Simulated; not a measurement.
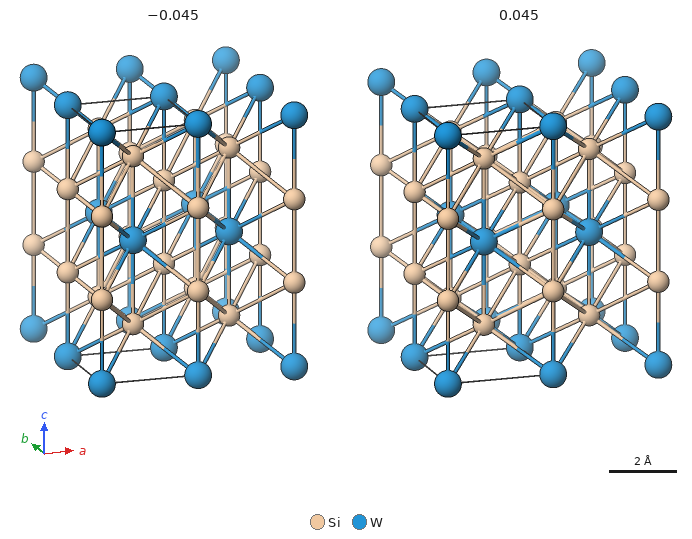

A crystal of Si2W (set up in I4/mmm), under uniaxial strain along a (b, c and atoms relaxed), with energies (extrapolated to zero smearing) counted from the relaxed crystal, which is the row at zero. The picture shows the first and the last member. Style: ball-and-stick. Shown: the cell of the calculation, repeated 2 × 2 × 1 with one cell outlined, slightly off an axis.

Computed with an electronic-structure code: DFT PBEsol, scalar-relativistic, plane waves, PAW. Set-up: plane-wave cutoff 420 eV; k-point mesh 12 × 12 × 6; occupations gaussian; smearing width 0.1 eV; no spin polarisation; force threshold 0.008 eV/Å.

| strain | energy (meV/atom) | a (Å) | b (Å) | c (Å) |
| --- | --- | --- | --- | --- |
| −0.045 | 35.28 | 3.058 | 3.244 | 7.869 |
| −0.03 | 15.11 | 3.106 | 3.229 | 7.850 |
| −0.015 | ? | ? | ? | ? |
| 0.0 | 0.00 | 3.202 | 3.202 | 7.816 |
| 0.015 | 3.40 | 3.251 | 3.189 | 7.802 |
| 0.03 | 13.66 | 3.299 | 3.178 | 7.787 |
| 0.045 | 30.15 | 3.347 | 3.167 | 7.772 |

### One row is withheld. What does the calculation give there?

A parabola through three neighbouring rows (−0.045, −0.03, 0.0) gives, with Lagrange weights, (−0.3333)(35.28) + (1.0000)(15.11) + (0.3333)(0.00) = 3.35 meV/atom. The calculation gives 3.55 meV/atom (a = 3.154 Å, b = 3.216 Å, c = 7.833 Å). The estimate is 0.20 meV/atom too low. From the first member to the last: W–W 3.058 → 3.347 Å, W–W 3.244 → 3.167 Å, Si–Si 2.593 → 2.655 Å.

The whole series:

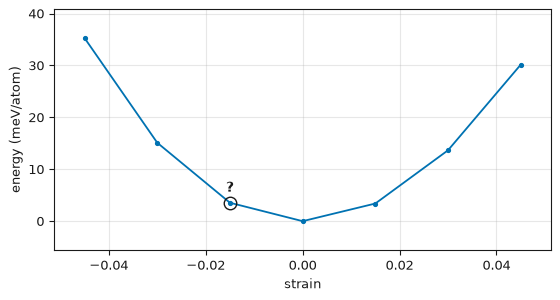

Wall times with 6 atoms in the input, where recorded: PBEsol single point, 5.8 s; PBEsol cell relaxation (6 runs), 41 to 52 s each. They ran on one thread of Intel Xeon 6975P-C (Granite Rapids). Launch command: `dft run input.yaml --threads 1 --pin off --max-ram 2560MiB --backend cpu --events-out ev --progress --plain --runs-dir out`. The times give a sense of scale, and aren't a controlled comparison. The hosts were shared with other jobs. The program was a development build.
